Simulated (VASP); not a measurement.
# Run report: TiO2, geometry relaxation (part 2 of 4)

The same run, continued: TiO2 (12 atoms in the cell); Kohn-Sham DFT of a periodic cell, PBE, VASP PAW PBE potentials, soft, no spin polarisation (VASP 6.6.1); cutoff 300 eV, 4×4×2 k-mesh, Gaussian smearing of 0.03 eV. The structure derives from a Materials Project entry.

Geometry of the input (Å; fractional positions):
```
6.1536  -1.8835  0.0000
6.1536  1.8835  0.0000
-1.9283  0.0000  6.3290
Ti 0.8047  0.8047  0.7162
Ti 0.0999  0.0999  0.7104
Ti 0.1953  0.1953  0.2838
Ti 0.9001  0.9001  0.2896
O  0.0584  0.0584  0.3700
O  0.6381  0.6381  0.7066
O  0.1328  0.1328  0.0047
O  0.9416  0.9416  0.6300
O  0.7365  0.7365  0.3475
O  0.8672  0.8672  0.9953
O  0.2635  0.2635  0.6525
O  0.3619  0.3619  0.2934
```

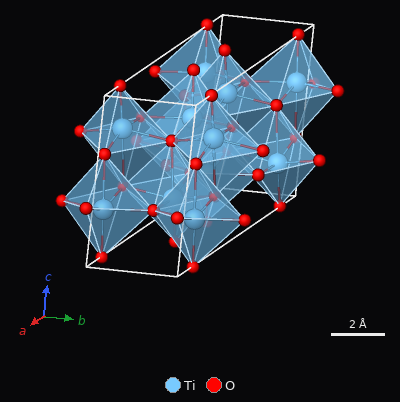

**Figure 1.** The structure as given in the input (polyhedral view of the cell 2 times as large as that of the calculation, set on its symmetry axes, seen slightly off an axis; polyhedra are completed across the faces of the cell).

### Parts of OUTCAR, continued
```
  position of ions in fractional coordinates (direct lattice)
     0.804714000  0.804714000  0.716238000
     0.099929000  0.099929000  0.710398000
     0.195286000  0.195286000  0.283762000
     0.900071000  0.900071000  0.289602000
     0.058352500  0.058352500  0.369979000
     0.638069000  0.638069000  0.706603000
     0.132811500  0.132811500  0.004709000
     0.941647500  0.941647500  0.630021000
     0.736511500  0.736511500  0.347500000
     0.867188500  0.867188500  0.995291000
     0.263488500  0.263488500  0.652500000
     0.361931000  0.361931000  0.293397000

  ion indices of the primitive-cell ions
   primitive index   ion index
                 1           1
                 2           2
                 3           3
                 4           4
                 5           5
                 6           6
                 7           7
                 8           8
                 9           9
                10          10
                11          11
                12          12

----------------------------------------------------------------------------------------

 KPOINTS: Automatic mesh

Automatic generation of k-mesh.
 Grid dimensions read from file:
 generate k-points for:    4    4    2

 Generating k-lattice:

  Cartesian coordinates                     Fractional coordinates (reciprocal lattice)
     0.020313388 -0.066366918  0.006189136     0.250000000  0.000000000  0.000000000
     0.020313388  0.066366918  0.006189136     0.000000000  0.250000000  0.000000000
     0.000000000  0.000000000  0.079001836     0.000000000  0.000000000  0.500000000

  Length of vectors
     0.069681468  0.069681468  0.079001836

  Shift w.r.t. Gamma in fractional coordinates (k-lattice)
     0.000000000  0.000000000  0.000000000

 Subroutine IBZKPT returns following result:
 ===========================================

 Found     14 irreducible k-points:

 Following reciprocal coordinates:
            Coordinates               Weight
  0.000000  0.000000  0.000000      1.000000
  0.250000  0.000000  0.000000      4.000000
  0.500000  0.000000  0.000000      2.000000
  0.250000  0.250000  0.000000      2.000000
  0.500000  0.250000 -0.000000      4.000000
 -0.250000  0.250000  0.000000      2.000000
  0.500000  0.500000  0.000000      1.000000
  0.000000  0.000000  0.500000      1.000000
  0.250000  0.000000  0.500000      4.000000
  0.500000  0.000000  0.500000      2.000000
  0.250000  0.250000  0.500000      2.000000
  0.500000  0.250000  0.500000      4.000000
 -0.250000  0.250000  0.500000      2.000000
  0.500000  0.500000  0.500000      1.000000
   k-points           NKPTS =     14   k-points in BZ     NKDIM =     14   number of bands    NBANDS=     57
   number of dos      NEDOS =    301   number of ions     NIONS =     12
   total plane-waves  NPLWV =  51840
   dimension x,y,z NGX =    36 NGY =   36 NGZ =   40
   dimension x,y,z NGXF=    72 NGYF=   72 NGZF=   80
   ions per type =               4   8
   NGX,Y,Z   is equivalent  to a cutoff of   9.30,  9.30, 10.05 a.u.
   NGXF,Y,Z  is equivalent  to a cutoff of  18.60, 18.60, 20.10 a.u.
 SYSTEM =  unknown system
   PREC   = accura    normal or accurate (medium, high low for compatibility)
   ISTART =      0    job   : 0-new  1-cont  2-samecut
   ICHARG =      2    charge: 1-file 2-atom 10-const
   ISPIN  =      1    spin polarized calculation?
   LNONCOLLINEAR =      F non collinear calculations
   LSORBIT =      F    spin-orbit coupling
   LASPH  =      T    aspherical Exc in radial PAW
   ENCUT  =  300.0 eV  22.05 Ry    4.70 a.u.   9.09  9.09  9.34*2*pi/ulx,y,z
   NELM   =     80;   NELMIN=  2; NELMDL= -5     # of ELM steps
   EDIFF  = 0.1E-05   stopping-criterion for ELM
   LREAL  =      F    real-space projection
   EDIFFG = -.1E-01   stopping-criterion for IOM
   NSW    =     90    number of steps for IOM
   IBRION =      2    ionic relax: 0-MD 1-quasi-New 2-CG
   NFREE  =      1    steps in history (QN), initial steepest desc. (CG)
   ISIF   =      3    stress and relaxation
   ISYM   =      2    0-nonsym 1-usesym 2-fastsym
   POTIM  = 0.5000    time-step for ionic-motion
   TEBEG  =    0.0;   TEEND  =   0.0 temperature during run
   PSTRESS=    0.0 pullay stress
   NELECT =      96.0000    total number of electrons
   NUPDOWN=      -1.0000    fix difference up-down
   EMIN   =  10.00;   EMAX   =-10.00  energy-range for DOS
   EFERMI =   0.00;   METHOD = LEGACY
   ISMEAR =     0;   SIGMA  =   0.03  broadening in eV -4-tet -1-fermi 0-gaus
   EFERMI_NEDOS =   21; number of points for ismear=-14 and -15
   IALGO  =     38    algorithm
   IMIX   =      4    mixing-type and parameters
     AMIX     =   0.40;   BMIX     =  1.00
     AMIX_MAG =   1.60;   BMIX_MAG =  1.00
  volume/ion in A,a.u.               =      12.23        82.50
  Fermi-wavevector in a.u.,A,eV,Ry     =   1.421289  2.685846 27.484606  2.020062
  Thomas-Fermi vector in A             =   2.542114
   LORBIT       =      0    0 simple, 1 ext, 2 COOP (PROOUT), +10 PAW based schemes
   GGA     = PE    functional components
   LHFCALC =     F    Hartree Fock is set to
   AEXX    =    0.0000 exact exchange contribution
   IVDW    =     0    specifies the selected vdW correction
   LEPSILON=     F    determine dielectric tensor
   LRPA    =     F    only Hartree local field effects (RPA)
 conjugate gradient relaxation of ions
 non-spin polarized calculation
 Gauss-broadening in eV      SIGMA  =   0.03
  energy-cutoff  :      300.00
  volume of cell :      146.71
 maximum number of plane-waves:      1748
   NGX = 19   NGY = 19   NGZ = 19

--------------------------------------- Ionic step        1  -------------------------------------------

 number of electron      95.9999964 magnetization

 Free energy of the ion-electron system (eV)
  ---------------------------------------------------
  ext. energy  EPLUGINS =         0.00000000
  ---------------------------------------------------
  free energy    TOTEN  =      -107.67711891 eV

  energy without entropy =     -107.67711891  energy(sigma->0) =     -107.67711891

------------------------ aborting loop because EDIFF is reached ----------------------------------------

  FORCE on cell =-STRESS in cart. coord.  units (eV):
  Direction    XX          YY          ZZ          XY          YZ          ZX
  --------------------------------------------------------------------------------------
  -------------------------------------------------------------------------------------
  Total       -1.4376072     -1.4719189     -1.2237412      0.0000000      0.0000000      0.0506426
  in kB      -15.7000845    -16.0748022    -13.3644578      0.0000000      0.0000000      0.5530670
  external PRESSURE =     -15.0464482 kB  Pullay stress =       0.0000000 kB

 VOLUME and BASIS-vectors are now :
 -----------------------------------------------------------------------------
  energy-cutoff  :      300.00
  volume of cell :      146.71
      direct lattice vectors                 reciprocal lattice vectors
     6.153577193 -1.883468500  0.000000000     0.081253551 -0.265467673  0.024756544
     6.153577193  1.883468500  0.000000000     0.081253551  0.265467673  0.024756544
    -1.928326108  0.000000000  6.328966871     0.000000000  0.000000000  0.158003671

 POSITION                                       TOTAL-FORCE (eV/Angst)
 -----------------------------------------------------------------------------------
      8.52260      0.00000      4.53305         0.049089      0.000000     -0.028081
     -0.14004      0.00000      4.49609         0.039607      0.000000      0.004597
      1.85623      0.00000      1.79592        -0.049089      0.000000      0.028081
     10.51887      0.00000      1.83288        -0.039607      0.000000     -0.004597
      0.00471      0.00000      2.34158         0.025745      0.000000      0.013199
      6.49025      0.00000      4.47207         0.012439      0.000000      0.020095
      1.62545      0.00000      0.02980         0.020447      0.000000     -0.083429
     10.37412      0.00000      3.98738        -0.025745      0.000000     -0.013199
      8.39427      0.00000      2.19932         0.013619      0.000000     -0.010183
      8.75338      0.00000      6.29916        -0.020447      0.000000      0.083429
      1.98456      0.00000      4.12965        -0.013619      0.000000      0.010183
      3.88858      0.00000      1.85690        -0.012439      0.000000     -0.020095
 -----------------------------------------------------------------------------------
    total drift:                               -0.000000     -0.000000      0.000000

  FREE ENERGIE OF THE ION-ELECTRON SYSTEM (eV)
  ---------------------------------------------------
  free  energy   TOTEN  =      -107.6771189057 eV

  energy  without entropy=     -107.6771189057  energy(sigma->0) =     -107.67711891

--------------------------------------- Ionic step        2  -------------------------------------------

 number of electron      95.9999966 magnetization

------------------------ aborting loop because EDIFF is reached ----------------------------------------

  FORCE on cell =-STRESS in cart. coord.  units (eV):
  Direction    XX          YY          ZZ          XY          YZ          ZX
  --------------------------------------------------------------------------------------
  -------------------------------------------------------------------------------------
  Total        1.8359829      1.8451455      1.7644247      0.0000000      0.0000000      0.0255685
  in kB       20.3876473     20.4893929     19.5930296      0.0000000      0.0000000      0.2839247
  external PRESSURE =      20.1566899 kB  Pullay stress =       0.0000000 kB

 VOLUME and BASIS-vectors are now :
 -----------------------------------------------------------------------------
  energy-cutoff  :      300.00
  volume of cell :      144.28
      direct lattice vectors                 reciprocal lattice vectors
     6.118012600 -1.872323189  0.001252834     0.081720795 -0.267047913  0.024862228
     6.118012600  1.872323189  0.001252834     0.081720795  0.267047913  0.024862228
    -1.915893341  0.000000000  6.297437591    -0.000032516  0.000000000  0.158784853

 POSITION                                       TOTAL-FORCE (eV/Angst)
 -----------------------------------------------------------------------------------
      8.47662      0.00000      4.51113         0.042678      0.000000     -0.015502
     -0.13641      0.00000      4.47416         0.062140      0.000000     -0.032198
      1.84351      0.00000      1.78881        -0.042678      0.000000      0.015502
     10.45655      0.00000      1.82578        -0.062140      0.000000      0.032198
      0.00640      0.00000      2.33070         0.058274      0.000000      0.017290
      6.45425      0.00000      4.45235        -0.040218      0.000000     -0.003463
      1.61704      0.00000      0.02598        -0.036337      0.000000     -0.017235
     10.31373      0.00000      3.96924        -0.058274      0.000000     -0.017290
      8.34685      0.00000      2.18972        -0.048322      0.000000      0.027805
      8.70309      0.00000      6.27396         0.036337      0.000000      0.017235
      1.97328      0.00000      4.11023         0.048322      0.000000     -0.027805
      3.86588      0.00000      1.84759         0.040218      0.000000      0.003463
 -----------------------------------------------------------------------------------
    total drift:                                0.000000     -0.000000     -0.000000

  FREE ENERGIE OF THE ION-ELECTRON SYSTEM (eV)
  ---------------------------------------------------
  free  energy   TOTEN  =      -107.6745322551 eV

  energy  without entropy=     -107.6745322551  energy(sigma->0) =     -107.67453226

--------------------------------------- Ionic step        3  -------------------------------------------

 number of electron      95.9999964 magnetization

------------------------ aborting loop because EDIFF is reached ----------------------------------------

  FORCE on cell =-STRESS in cart. coord.  units (eV):
  Direction    XX          YY          ZZ          XY          YZ          ZX
  --------------------------------------------------------------------------------------
  -------------------------------------------------------------------------------------
  Total        0.0427886      0.0267972      0.1208551      0.0000000      0.0000000      0.0412243
  in kB        0.4708163      0.2948577      1.3298077      0.0000000      0.0000000      0.4536042
  external PRESSURE =       0.6984939 kB  Pullay stress =       0.0000000 kB

 VOLUME and BASIS-vectors are now :
 -----------------------------------------------------------------------------
  energy-cutoff  :      300.00
  volume of cell :      145.61
      direct lattice vectors                 reciprocal lattice vectors
     6.137521822 -1.878437032  0.000565583     0.081463820 -0.266178739  0.024804148
     6.137521822  1.878437032  0.000565583     0.081463820  0.266178739  0.024804148
    -1.922713428  0.000000000  6.314733212    -0.000014593  0.000000000  0.158355374

 POSITION                                       TOTAL-FORCE (eV/Angst)
 -----------------------------------------------------------------------------------
      8.50184      0.00000      4.52316         0.046678      0.000000     -0.023264
     -0.13840      0.00000      4.48619         0.050559      0.000000     -0.010839
      1.85049      0.00000      1.79271        -0.046678      0.000000      0.023264
     10.49073      0.00000      1.82968        -0.050559      0.000000      0.010839
      0.00547      0.00000      2.33667         0.041058      0.000000      0.015000
      6.47400      0.00000      4.46317        -0.011380      0.000000      0.009597
      1.62165      0.00000      0.02808        -0.005055      0.000000     -0.056396
     10.34686      0.00000      3.97919        -0.041058      0.000000     -0.015000
      8.37286      0.00000      2.19498        -0.013688      0.000000      0.006535
      8.73068      0.00000      6.28778         0.005055      0.000000      0.056396
      1.97947      0.00000      4.12088         0.013688      0.000000     -0.006535
      3.87833      0.00000      1.85270         0.011380      0.000000     -0.009597
 -----------------------------------------------------------------------------------
    total drift:                                0.000000     -0.000000     -0.000000

  FREE ENERGIE OF THE ION-ELECTRON SYSTEM (eV)
  ---------------------------------------------------
  free  energy   TOTEN  =      -107.6827002491 eV

  energy  without entropy=     -107.6827002491  energy(sigma->0) =     -107.68270025

[... ionic steps 4 to 13 ...]

--------------------------------------- Ionic step       14  -------------------------------------------

 number of electron      95.9999956 magnetization

------------------------ aborting loop because EDIFF is reached ----------------------------------------

  FORCE on cell =-STRESS in cart. coord.  units (eV):
  Direction    XX          YY          ZZ          XY          YZ          ZX
  --------------------------------------------------------------------------------------
  -------------------------------------------------------------------------------------
  Total        0.0153095     -0.0631088      0.1113486      0.0000000      0.0000000      0.0074771
  in kB        0.1684656     -0.6944480      1.2252769      0.0000000      0.0000000      0.0822783
  external PRESSURE =       0.2330982 kB  Pullay stress =       0.0000000 kB

 VOLUME and BASIS-vectors are now :
 -----------------------------------------------------------------------------
  energy-cutoff  :      300.00
  volume of cell :      145.60
      direct lattice vectors                 reciprocal lattice vectors
     6.134394493 -1.878352957 -0.005660594     0.081530591 -0.266190653  0.024874760
     6.134394493  1.878352957 -0.005660594     0.081530591  0.266190653  0.024874760
    -1.928158679  0.000000000  6.319816435     0.000146052  0.000000000  0.158277004

 POSITION                                       TOTAL-FORCE (eV/Angst)
```

The PBE cell relaxation behind this (12 atoms in its input) took 2.1 min of wall time on 4 MPI ranks of Intel Xeon 6975P-C (Granite Rapids). Launch command: `mpirun -np 4 vasp_std > vasp.out`. The host was shared with other jobs, which can slow a run.
